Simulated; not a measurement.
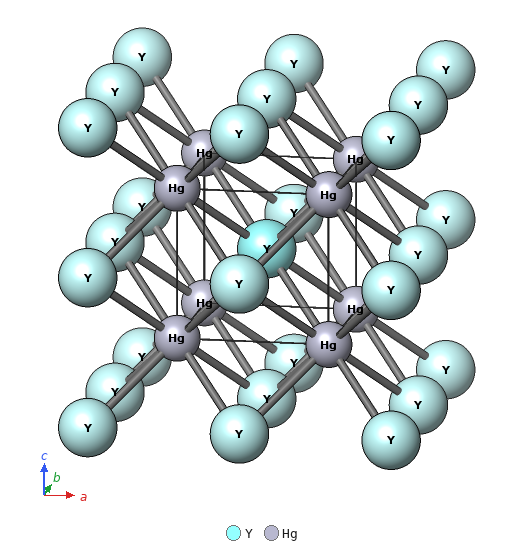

Crystal structure, ball-and-stick style, seen from a general direction. The parallelepiped is the conventional unit cell. Bonds that leave the box are completed with the atoms at their other ends, in fainter colours.

The bonds drawn are Hg–Y up to 3.59 Å (cut-off distances).

What composition does the cell have?

Answer. YHg. The cell holds 1 Y, 1 Hg, counting shared atoms by their share.

Give the crystal system and centring.

Answer. Primitive cubic.

Name the structure type.

Answer. Caesium chloride (CsCl, B2) type.

What is the topology of the bonding, in broad terms?

Answer. The bonds build a three-dimensional framework.

Starting structure: a structure as deposited in the Crystallography Open Database. Earlier steps of the study, as a rule a relaxation of our own, may have changed the cell and positions, so they can lie some per cent off the listed ones. A calculation with the program used it as input.

Run time: the r2SCAN single point behind this (2 atoms in its input) took 40 s (wall time) on one thread of Arm Neoverse V1, with a peak memory of 0.51 GiB. The host was shared, and the program was a development build.
